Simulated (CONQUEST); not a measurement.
## A series of single points on SnP

System: SnP (4 atoms in the cell).
Method: Kohn-Sham DFT of a periodic cell, PBE, PseudoDojo NC PBE, no spin polarisation (CONQUEST 1.3).

The 7 runs differ only in the geometry, by an even scaling of the cell at fixed fractional positions. The structure derives from a Materials Project entry.

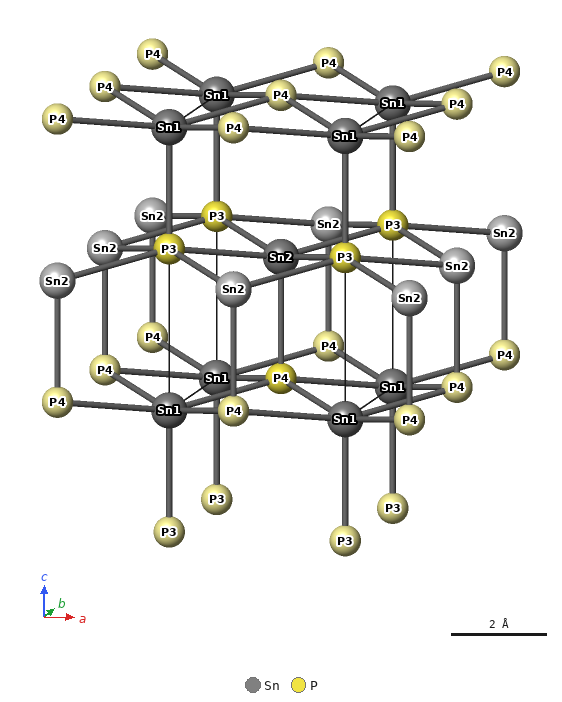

Figure 1. The structure of run 4 (ball-and-stick view of the cell of the calculation, seen slightly off an axis; neighbours outside the cell are drawn fainter; atoms are numbered from 1 in the order of the input).

**Input of run 4**
```
IO.Title SnP
IO.Coordinates coords.dat
IO.FractionalAtomicCoords T
IO.Iprint 2
IO.Iprint_init 1
General.NumberOfSpecies 2
General.PseudopotentialType hamann
AtomMove.TypeOfRun static
AtomMove.FullStress T
Grid.PointsAlongX 36
Grid.PointsAlongY 36
Grid.PointsAlongZ 60
DM.SolutionMethod diagon
Diag.MPMesh T
Diag.GammaCentred T
Diag.MPMeshX 7
Diag.MPMeshY 7
Diag.MPMeshZ 5
Diag.kT 0.00183747
minE.SCTolerance 1e-6
SC.MaxIters 100
IO.AtomChargeOutput T
%block ChemicalSpeciesLabel
1 118.710 Sn
2 30.970 P
%endblock
```

Command:
```bash
Conquest
```

Lattice vectors (Å) and fractional positions of run 4:
```
   3.840685    0.000000    0.000000
   0.000000    3.840685    0.000000
   0.000000    0.000000    6.070082
Sn  0.000000  0.000000  0.000609
Sn  0.500000  0.500000  0.500609
P   0.000000  0.000000  0.571392
P   0.500000  0.500000  0.071392
```

Run 6 has the same physical settings and fractional positions; its lattice vectors (Å) are:
```
   3.891226    0.000000    0.000000
   0.000000    3.891226    0.000000
   0.000000    0.000000    6.149961
```

**Results, with one run withheld**

```csv
run,volume per atom (Å³),"free energy per atom, from the lowest run given (meV)",pressure (GPa)
1,21.042,46.55,7.83
2,21.489,27.68,5.85
3,21.937,13.93,4.10
4,22.385,4.71,2.48
5,22.832,0.00,0.92
6,23.280,?,?
7,23.728,2.48,−1.58
```

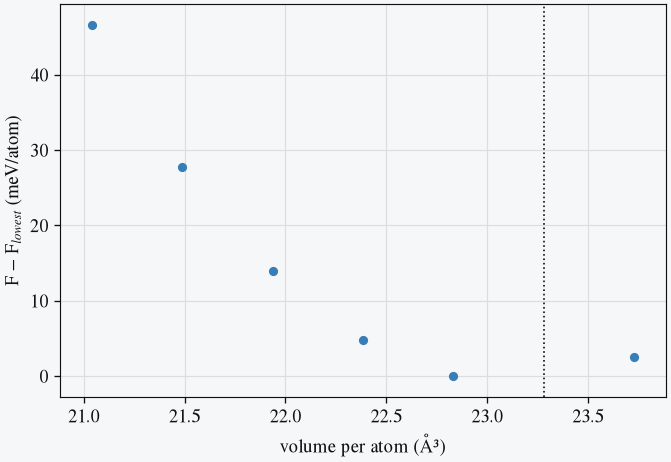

Figure 2. Free energy per atom of the runs given; the dotted line marks run 6.

Fit the runs given and predict run 6.

A cubic polynomial in V^(−2/3) (the Birch–Murnaghan form), fitted to the 6 runs given, misses them by at most 0.05 meV per atom. With x = V^(−2/3) − 0.12657 Å⁻², it reads F = 7.8148 + 5083.4 x + 7.2752e+05 x² − 4.3784e+06 x³ (meV per atom). At run 6 it gives −0.67 meV per atom, and the run itself gives −0.45. The slope of the fit gives a pressure −dF/dV of −0.46 GPa there, and the run prints −0.52 GPa. The two needn't agree exactly: the fit is approximate, and the printed stress carries an error of its own. The fit has its minimum at 23.131 Å³ per atom, where V d²F/dV² gives 72.1 GPa. Cell shape and fractional positions are held, so this is the stiffness under even scaling; the relaxed bulk modulus wasn't computed.

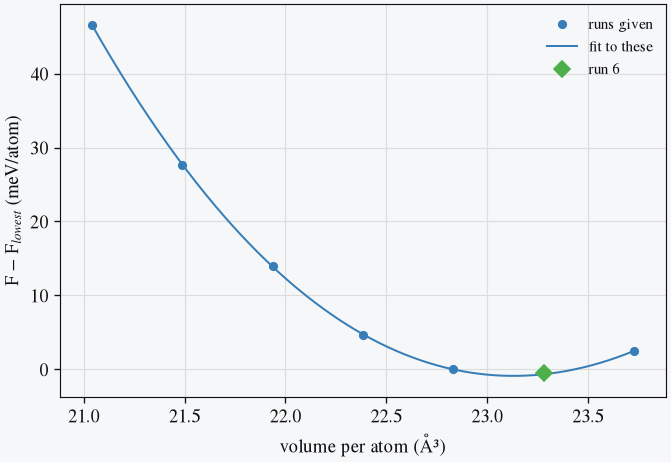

Figure 3. The fit and the withheld run.

**Some lines of the output (run 6)**
```
[...]
          DFT Total Energy                 :      -171.428687331225944 Ha
          Free Energy (E-TS)               :      -171.430494912710486 Ha
          DFT Total Energy                 :      -171.429923128192570 Ha
          Free Energy (E-TS)               :      -171.430501518194205 Ha
          DFT Total Energy                 :      -171.429944602182047 Ha
          Free Energy (E-TS)               :      -171.430499772205906 Ha
          DFT Total Energy                 :      -171.429946079482534 Ha
          Free Energy (E-TS)               :      -171.430499874155885 Ha
          DFT Total Energy                 :      -171.429946098785990 Ha
          Free Energy (E-TS)               :      -171.430500259400844 Ha
          DFT Total Energy                 :      -171.429946497864080 Ha
      | Free Energy as E-TS      =      -171.430500259400844 Ha
      |* DFT total energy        =      -171.429946497864080 Ha
    force: Average pressure:     -0.52141842 GPa
```

Notes: With a small basis of atomic orbitals these values can differ much from converged plane-wave results.

Run times: 7 timed runs behind this (PBE equation of state) took 41 to 61 s of wall time each (median 57 s), on one thread of Intel Xeon 6975P-C (Granite Rapids). The hosts were shared with other jobs.
